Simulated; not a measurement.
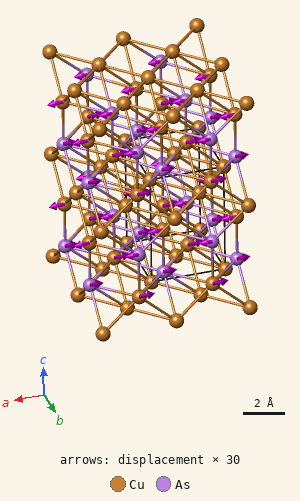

A relaxation of solid Cu2As (set up in P2_1/m). The starting structure is drawn; purple arrows show the displacements, magnified 30 times.

A ball-and-stick model of the cell of the calculation, repeated 2 × 2 × 2 with one cell outlined, seen from a free direction.

Case: shear of c along a, cell held, atoms relaxed: +1.5 %.

These are results of DFT PBE, scalar-relativistic, plane waves, PAW, not measurements. Set-up: plane-wave cutoff 420 eV; k-point mesh 10 × 10 × 6; occupations gaussian; smearing width 0.1 eV; no spin polarisation; atoms relaxed in a fixed cell; force threshold 0.008 eV/Å; at most 40 steps.

### Describe the change and its energy.

The largest moves, 0.027 Å, are those of Cu atoms. By element the largest moves are Cu 0.027 Å, As 0.023 Å. The cell stays as it was. Some distances before and after: Cu–Cu 2.590 → 2.611 Å, Cu–Cu 2.629 → 2.609 Å, As–Cu 2.546 → 2.563 Å, As–Cu 2.585 → 2.568 Å. The space group stays P2_1/m (No. 11). After 3 geometry steps the energy has fallen by 0.3 meV per atom. Largest force component: 0.047 eV/Å at the start, 0.0045 eV/Å at the end. The run took of the order of 3 core-minutes on a shared host.
